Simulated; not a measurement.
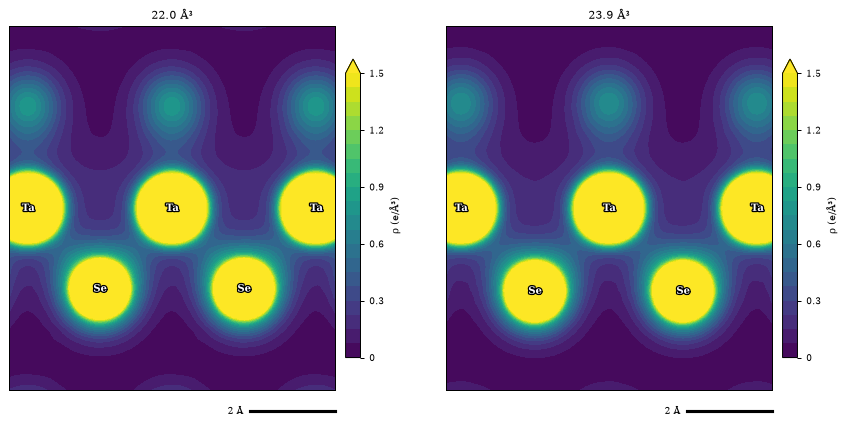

TaSe₂. The valence pseudo-density of cells scaled evenly to different volumes (given per atom above each panel), on the (110) plane of each (indices in the axes of the cell below), at one length scale and on one colour scale.

A structure from a database of computed crystals, not necessarily the ambient phase.

These are results of Kohn-Sham DFT of a periodic cell, PBEsol, built-in PAW, not measurements.

In a PAW calculation such maps are meaningful between the atoms, not at the nuclei.

The largest cell:

```cif
data_structure
_symmetry_space_group_name_H-M 'P 1'
_symmetry_Int_Tables_number 1
_cell_length_a 3.4948
_cell_length_b 7.0776
_cell_length_c 3.4948
_cell_angle_alpha 104.294
_cell_angle_beta 60.000
_cell_angle_gamma 104.294
_cell_volume 71.76
loop_
_atom_site_label
_atom_site_type_symbol
_atom_site_fract_x
_atom_site_fract_y
_atom_site_fract_z
_atom_site_occupancy
Ta1 Ta 0.99994 0.99981 0.99994 1
Se1 Se 0.58417 0.75251 0.58417 1
Se2 Se 0.74889 0.24667 0.74889 1
```

| volume (Å³/atom) | Ta–Se contact in the plane (Å) | ρ at its midpoint (e/Å³) | pressure (GPa) | 
| --- | --- | --- | --- |
| 22.04 | 2.552 | 0.518 | 3.8 | 
| 22.51 | 2.570 | ? | ? | 
| 23.92 | 2.622 | 0.465 | −4.9 | 

Estimate the missing row, and compare with the calculation.

Answer. Over the known rows ln ρ falls by 1.54 per Å of Ta–Se distance (the line through the two), which gives 0.504 e/Å³ at 2.570 Å; the calculation gives 0.505 e/Å³. For the pressure, a straight line in volume between the neighbouring rows gives 1.6 GPa; the calculation gives 1.3, lower because pressure rises ever faster on compression.

Timing: 3 timed runs behind this (PBEsol single point; inputs of 3 atoms) took 10 to 11 s of wall time each, on 2 threads of AMD EPYC 7R43 (Zen 3). Launch command: `dft run input.yaml --threads 2 --pin off --max-ram 5632MiB --backend cpu --events-out ev --progress --plain --runs-dir out`. The hosts were shared, and the program was a development build.
